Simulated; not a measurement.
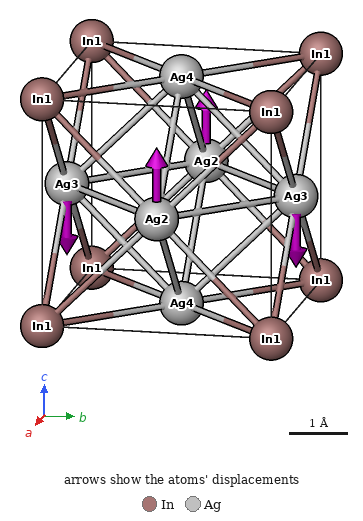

One vibrational mode of a crystal of InAg$_{3}$ at the zone centre. The purple arrows are the displacements of the atoms (eigenvector over the root of the mass), of arbitrary overall length and sign. Style: ball-and-stick. Shown: the cell of the calculation, slightly off an axis.

Computed with DFT LDA, scalar-relativistic, plane waves, PAW.

Input
```yaml
crystal:
  lattice:
    - [4.0868778648, 0.0, 0.0]
    - [0.0, 4.0868778648, 0.0]
    - [0.0, 0.0, 4.0868778648]
  atoms:
    - { symbol: In, position: [0.0, 0.0, 0.0] }
    - { symbol: Ag, position: [0.0, 0.5, 0.5] }
    - { symbol: Ag, position: [0.5, 0.0, 0.5] }
    - { symbol: Ag, position: [0.5, 0.5, 0.0] }
basis:
  ecutwfc: 420
kpoints:
  mp_grid: { grid: [10, 10, 10] }
hamiltonian:
  xc: lda
scf:
  occupations: { method: fermi_dirac, width: 0.15 }
output:
  eigenvalues: true
phonons:
  method: dfpt
  eigenvectors: true
```

Launched with:
```bash
dft run input.yaml --threads 1 --pin off --max-ram 3072MiB --backend cpu --events-out ev --progress --plain --runs-dir out
```

The frequencies depend somewhat on the k-mesh and the smearing.

Q: Describe the mode and give its frequency.

A: This is the T₂u mode (triply degenerate; one member of the set is drawn) at 101 cm⁻¹, the lowest optical level, silent by symmetry (neither infrared- nor Raman-active). The In atoms stay at rest; atoms of one kind move against one another, with no net shift of their sublattice.

Timing: a run of the LDA phonon calculation behind this took 5.1 min (wall time) on one thread of Intel Xeon Platinum 8259CL (Skylake/Cascade Lake), with a peak memory of 1.9 GiB. The host was shared with other jobs. The program was a development build.
